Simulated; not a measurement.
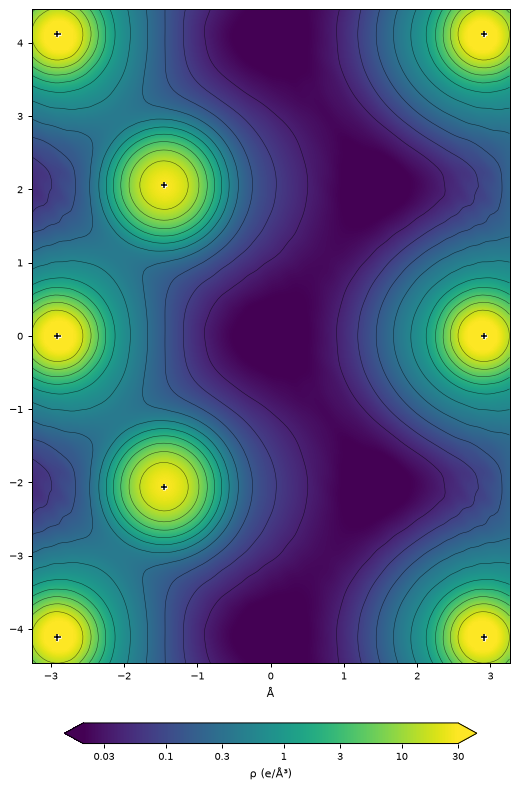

The valence pseudo-density on a plane through atoms (crosses mark nuclei in the plane).

These are results of Kohn-Sham DFT of a periodic cell, PBE, built-in PAW, not measurements.

Candidates:
A. CuO, a = 2.95 Å, b = 2.95 Å, c = 5.15 Å, α = 89.96°, β = 89.96°, γ = 89.85°. Space group Cccm; a structure from a database of computed crystals, not necessarily the ambient phase.
B. MnSe, a = 5.82 Å, b = 5.82 Å, c = 5.82 Å, α = 90.00°, β = 90.00°, γ = 90.00°. Space group F-43m; computed pressure about 3 GPa in this cell; spin-polarised.
C. Ge, a = 5.24 Å, b = 5.24 Å, c = 2.66 Å, α = 90.00°, β = 90.00°, γ = 90.00°. Space group P4/mmm; a generated structure, not necessarily the stable one.

Q: Which candidate gave the map?

A: Candidate B: MnSe on the (011) plane of the conventional cell, which holds Se and Mn. Mn–Se (2.52 Å): ρ is about 0.43 e/Å³ halfway.

Wall time of the runs: PBE relaxation (3 atoms), 2.6 s; PBE single point (2 atoms), 5.9 s; PBE cell relaxation (4 atoms), 61 s. They ran on 2 threads of Arm Neoverse V1. This isn't a like-for-like benchmark. The hosts were shared, so the times are rough. The program was a development build.
